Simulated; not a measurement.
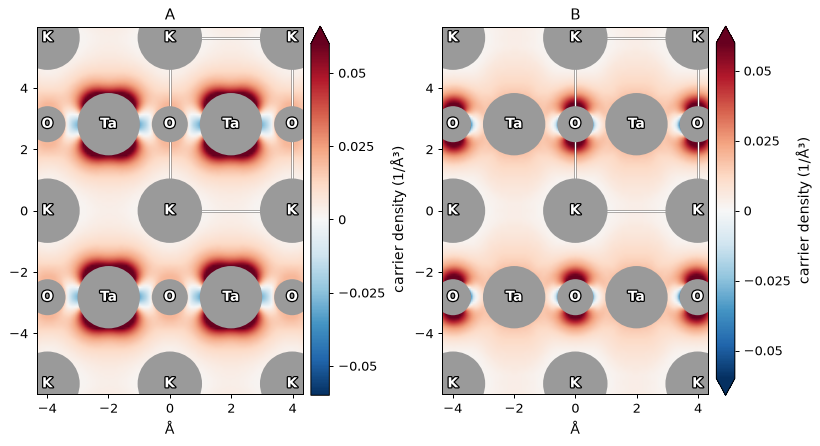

KTaO$_{3}$, doped once with holes and once with electrons (0.1 e in the calculation's cell of 5 atoms, uniform background, atoms fixed). Each panel shows the carrier's density (positive where it sits) on the (110) plane of the conventional cell; grey discs cover the cores. Cores are masked to 1.0 Å (K), 1.0 Å (Ta) and 0.6 Å (O).

Space group Pm-3m; the calculation finds a residual pressure of about 5 GPa at this fixed cell.

Method: DFT PBE, scalar-relativistic, plane waves, PAW.

**Tell the hole from the electron.**

A is the electron: outside the cores it is densest at the edge of the masked core of Ta; it divides as O about 55 %, Ta about 30 % and K about 10 %. B is the hole: outside the cores it is densest at the edge of the masked core of O; it divides as O about 80 %, Ta about 10 % and K about 10 %. Shares are sums over atomic cells sized by the Bader volumes, which fill 25 % (K), 15 % (Ta) and 60 % (O) of the cell, so only an excess over these marks a preference; they are shares of the net change, screening included, and the band-edge orbitals themselves can be more concentrated.

Timing: 3 timed runs behind this (inputs of 5 atoms) needed 34 s of wall time each, on 2 threads of Arm Neoverse N1. Launch command: `dft run input.yaml --threads 2 --pin off --max-ram 4096MiB --backend cpu --events-out ev --progress --plain --runs-dir out`. The hosts were shared, so the times are rough. The program was a development build.
